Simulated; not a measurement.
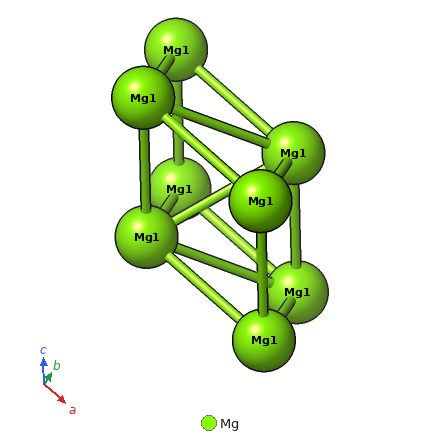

The system is Mg (I4/mmm, No. 139; 1 atom in the cell); the picture shows the reference structure. 
- The energy is mapped over volume and the cell's shape.
- The first coordinate is: volume per atom; the second: c/a of the conventional cell.
- Nothing is relaxed (symmetry fixes all fractional coordinates).
- Grid: 7 × 7 points.
- Points are written as (first, second).
- All energies are given in meV/atom relative to the lowest grid point.
- Method: DFT PBEsol, scalar-relativistic, plane waves, PAW. Settings: cutoff 520 eV, k-mesh 20×20×20, gaussian smearing 0.15 eV, no spin polarisation.

Its coordinates:

```
CELL_PARAMETERS angstrom
-1.82196 1.82196 1.69805
1.82196 -1.82196 1.69805
1.82196 1.82196 -1.69805
ATOMIC_POSITIONS crystal
Mg 0.00000 0.00000 0.00000
```

Range: volume per atom from 20.74 to 24.35 Å³; c/a of the conventional cell from 0.777 to 1.118.

Q: Predict the map.

A: The lowest grid point is at (22.55 Å³, 1.118). It lies at the edge of the scanned range, so the true minimum may lie outside. A higher local minimum lies near (22.55 Å³, 0.990) (1.8 meV/atom above the lowest at that grid point). The highest grid point, (20.74 Å³, 0.777), lies 70.0 meV/atom above the lowest.

| c/a of the conventional cell ↓, volume per atom → | 20.74 | 21.34 | 21.95 | 22.55 | 23.15 | 23.75 | 24.35 |
| --- | --- | --- | --- | --- | --- | --- | --- |
| 1.118 | 18.8 | 7.9 | 1.9 | 0.0 | 1.8 | 6.7 | 14.5 |
| 1.052 | 20.2 | 9.6 | 3.9 | 2.2 | 4.2 | 9.4 | 17.3 |
| 0.990 | 19.2 | 8.9 | 3.3 | 1.8 | 4.0 | 9.3 | 17.4 |
| 0.932 | 20.5 | 9.8 | 3.8 | 2.0 | 3.9 | 9.0 | 16.8 |
| 0.877 | 26.0 | 14.5 | 7.7 | 5.3 | 6.5 | 10.9 | 18.2 |
| 0.826 | 39.0 | 26.0 | 17.8 | 14.1 | 14.0 | 17.4 | 23.6 |
| 0.777 | 70.0 | 54.2 | 43.6 | 37.4 | 35.2 | 36.4 | 40.7 |

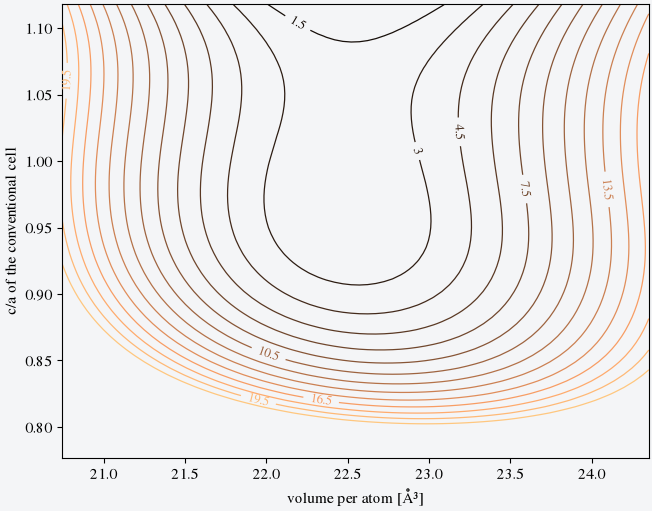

Drawn: contour lines labelled in meV/atom (none above 21). Between grid points the surface is interpolated.

Time for the 49 points that were run: 12 min on 1 thread of Arm Neoverse N1, with other jobs on the host.
